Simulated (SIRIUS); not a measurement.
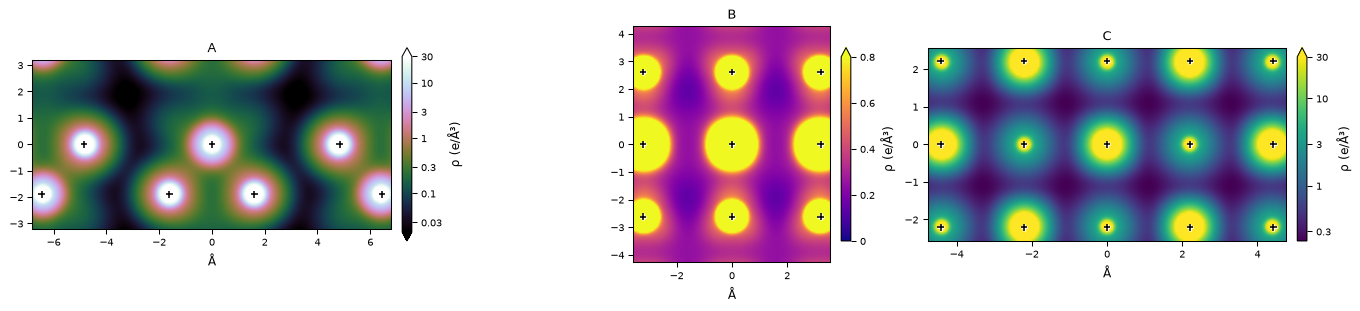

The total electron density of 3 systems, each on a plane through atoms (crosses mark nuclei in the plane).

These are results of SIRIUS 7.12.0, Kohn-Sham DFT of a periodic cell, PBEsol, all-electron FP-LAPW, not measurements.

System 1: Si₂W, the (010) plane of the conventional cell. Space group I4/mmm.

```yaml
crystal:
  lattice:
    - [3.21380, 0.00000, 0.00000]
    - [0.00000, 3.21380, 0.00000]
    - [0.00000, 0.00000, 7.82990]
  atoms:
    - { symbol: W, position: [0.00000, 0.00000, 0.00000] }
    - { symbol: W, position: [0.50000, 0.50000, 0.50000] }
    - { symbol: Si, position: [0.00000, 0.00000, 0.66530] }
    - { symbol: Si, position: [0.50000, 0.50000, 0.16530] }
    - { symbol: Si, position: [0.00000, 0.00000, 0.33470] }
    - { symbol: Si, position: [0.50000, 0.50000, 0.83470] }
```

System 2: MoSe₂, the (110) plane of the conventional cell. Space group P6₃/mmc; not relaxed (largest force 0.8 eV/Å).

```
CELL_PARAMETERS angstrom
3.28800 0.00000 0.00000
-1.64400 2.84749 0.00000
0.00000 0.00000 12.90000
ATOMIC_POSITIONS crystal
Mo 0.66667 0.33333 0.75000
Mo 0.33333 0.66667 0.25000
Se 0.66667 0.33333 0.37500
Se 0.33333 0.66667 0.87500
Se 0.66667 0.33333 0.12500
Se 0.33333 0.66667 0.62500
```

System 3: TaN, the (100) plane of the conventional cell. Space group Fm-3m; a cell that goes back to a database of computed crystals (as listed there, or changed since), not necessarily the ambient phase.

Which map belongs to which system?

Panel A is system 2, MoSe₂: the plane holds Mo and Se. Mo–Se (2.49 Å): the density is about 0.56 e/Å³ at the midpoint. Panel B is system 1, Si₂W: the plane holds W and Si. Si–W (2.62 Å): ρ at the midpoint is about 0.42 e/Å³. Panel C is system 3, TaN: the plane holds Ta and N. Ta–N (2.21 Å): ρ at the midpoint is about 0.55 e/Å³.

Timing: 3 timed runs behind this (PBEsol single point; inputs of 2 to 6 atoms) needed 90 s to 16 min of wall time each, on one thread of Intel Xeon 6975P-C (Granite Rapids) or Intel Xeon at 2.5 GHz (Skylake/Cascade Lake). The hosts were shared with other jobs, which can slow a run.
